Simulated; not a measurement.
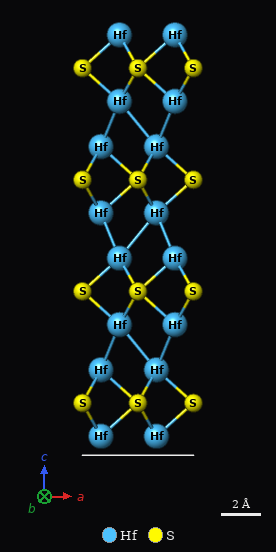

This is a (0 0 1) slab of Hf₂S as cut from the relaxed bulk. Style: ball-and-stick. Shown: the 2 × 2 repeat of the cell, outlined in the plane, without the vacuum, along the b axis.

Computed with an electronic-structure code, DFT PBEsol, scalar-relativistic, plane waves, PAW. (plane-wave cutoff 420 eV; occupations gaussian; smearing width 0.1 eV; no spin polarisation) The k-mesh is chosen for each cell (12×12×3, 12×12×1).

Change: The atoms of the slab are relaxed at the bulk's in-plane cell.

Input
```yaml
crystal:
  lattice:
    - [3.346531025, 0.0, 0.0]
    - [-1.6732655125, 2.8981808822, 0.0]
    - [0.0, 0.0, 35.9633760191]
  atoms:
    - { symbol: Hf, position: [0.3333333333, 0.6666666667, 0.2085454935] }
    - { symbol: S, position: [0.0, 0.0, 0.256747618] }
    - { symbol: Hf, position: [0.3333333333, 0.6666666667, 0.3049497425] }
    - { symbol: Hf, position: [0.6666666667, 0.3333333333, 0.3707137482] }
    - { symbol: S, position: [0.0, 0.0, 0.4189158727] }
    - { symbol: Hf, position: [0.6666666667, 0.3333333333, 0.4671179972] }
    - { symbol: Hf, position: [0.3333333333, 0.6666666667, 0.5328820028] }
    - { symbol: S, position: [0.0, 0.0, 0.5810841273] }
    - { symbol: Hf, position: [0.3333333333, 0.6666666667, 0.6292862518] }
    - { symbol: Hf, position: [0.6666666667, 0.3333333333, 0.6950502575] }
    - { symbol: S, position: [0.0, 0.0, 0.743252382] }
    - { symbol: Hf, position: [0.6666666667, 0.3333333333, 0.7914545065] }
basis:
  ecutwfc: 420
kpoints:
  mp_grid: { grid: [12, 12, 1] }
hamiltonian:
  xc: pbesol
scf:
  occupations: { method: gaussian, width: 0.1 }
output:
  forces: true
  eigenvalues: true
  write_density: true
  write_potential: true
  elf: true
  volumetric_format: npy
relax:
  adjacent_minimum: "off"
  f_tol: 0.02
  max_steps: 60
efield:
  axis: 3
  dipole_correction: true
  ramp_width: 0.04
```

Command:
```bash
dft run input.yaml --threads 1 --pin off --max-ram 2560MiB --backend cpu --events-out ev --progress --plain --runs-dir out
```

Predict the response.

Answer. The surface energy (mean of the two faces) falls from 2.47 to 2.45 J/m². The top spacing, between the Hf and S planes, goes from 1.73 to 1.69 Å (−2.7 %), the bottom one (Hf to S) from 1.73 to 1.69 Å (−2.7 %). The lattice vectors keep their values. The largest moves relative to the structure's centre, 0.049 Å, are those of Hf1 and Hf12. Hf1 goes along the normal (+c). By element the largest moves are Hf 0.049 Å, S 0.001 Å. Some distances before and after: Hf–S 2.596 → 2.564 to 2.596 Å, Hf–Hf 3.054 → 3.055 to 3.065 Å.

Wall times, where recorded: PBEsol single point (2 runs, 6 to 12 atoms), 43 s to 3.7 min each; PBEsol relaxation (12 atoms), 12 min. They ran on one thread of Arm Neoverse V1 or Intel Xeon at 2.5 GHz (Skylake/Cascade Lake). The times give a sense of scale, and aren't a controlled comparison. The hosts were shared, and the program was a development build.
